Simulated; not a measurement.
The compound is CaSnF6 (space group R-3, No. 148), taken as the end point of a relaxation with DFT PBE, scalar-relativistic, plane waves, PAW.

```yaml
crystal:
  lattice:
    - [5.96392, 0.00000, 0.00000]
    - [-2.98196, 5.16491, 0.00000]
    - [0.00000, 0.00000, 14.79985]
  atoms:
    - { symbol: Ca, position: [0.00000, 0.00000, 0.00000] }
    - { symbol: Sn, position: [0.33333, 0.66667, 0.16667] }
    - { symbol: F, position: [0.44664, 0.46850, 0.24454] }
    - { symbol: F, position: [0.53150, 0.97814, 0.24454] }
    - { symbol: F, position: [0.64481, 0.77998, 0.08879] }
    - { symbol: F, position: [0.13517, 0.35519, 0.08879] }
    - { symbol: F, position: [0.22002, 0.86483, 0.08879] }
    - { symbol: F, position: [0.02186, 0.55336, 0.24454] }
    - { symbol: Ca, position: [0.66667, 0.33333, 0.33333] }
    - { symbol: Sn, position: [0.00000, 0.00000, 0.50000] }
    - { symbol: F, position: [0.11331, 0.80184, 0.57787] }
    - { symbol: F, position: [0.19816, 0.31147, 0.57787] }
    - { symbol: F, position: [0.31147, 0.11331, 0.42213] }
    - { symbol: F, position: [0.80184, 0.68853, 0.42213] }
    - { symbol: F, position: [0.88669, 0.19816, 0.42213] }
    - { symbol: F, position: [0.68853, 0.88669, 0.57787] }
    - { symbol: Ca, position: [0.33333, 0.66667, 0.66667] }
    - { symbol: Sn, position: [0.66667, 0.33333, 0.83333] }
    - { symbol: F, position: [0.77998, 0.13517, 0.91121] }
    - { symbol: F, position: [0.86483, 0.64481, 0.91121] }
    - { symbol: F, position: [0.97814, 0.44664, 0.75546] }
    - { symbol: F, position: [0.46850, 0.02186, 0.75546] }
    - { symbol: F, position: [0.55336, 0.53150, 0.75546] }
    - { symbol: F, position: [0.35519, 0.22002, 0.91121] }
```

Analyse the octahedral framework, with x, y, z the pseudocubic axes in the order of the Glazer symbol.

Ca and Sn at the centres, F at the shared corners, nothing in the cavities: a perovskite-type framework of corner-sharing octahedra with the large cavities empty (ReO3 type).

About x: out of phase, 4.8°; about y: out of phase, 4.8°; about z: out of phase, 4.8°. Glazer symbol a-a-a- (angles are the components of the best-fitting rigid rotation, averaged over the octahedra).

Ca–F–Sn angles along x: 166.3°; along y: 166.3°; along z: 166.3°.

Ca and Sn are ordered in the rock-salt pattern: every octahedron is linked to six of the other kind.

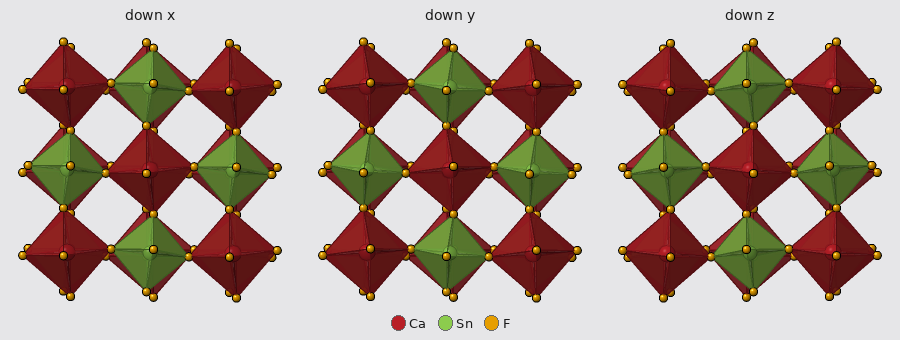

Blocks of 3 × 3 × 3 octahedra, seen down the three pseudocubic axes x, y and z (centre-to-centre directions).

Run time: the PBE cell relaxation behind this (8 atoms in its input) took 30 s of wall time on 4 threads of Intel Xeon 6975P-C (Granite Rapids), with a peak memory of 0.66 GiB. The command was `dft run input.yaml --threads 4 --pin off --max-ram 9216MiB --backend cpu --events-out ev --progress --plain --runs-dir out`. The host was shared with other jobs. The program was a development build.
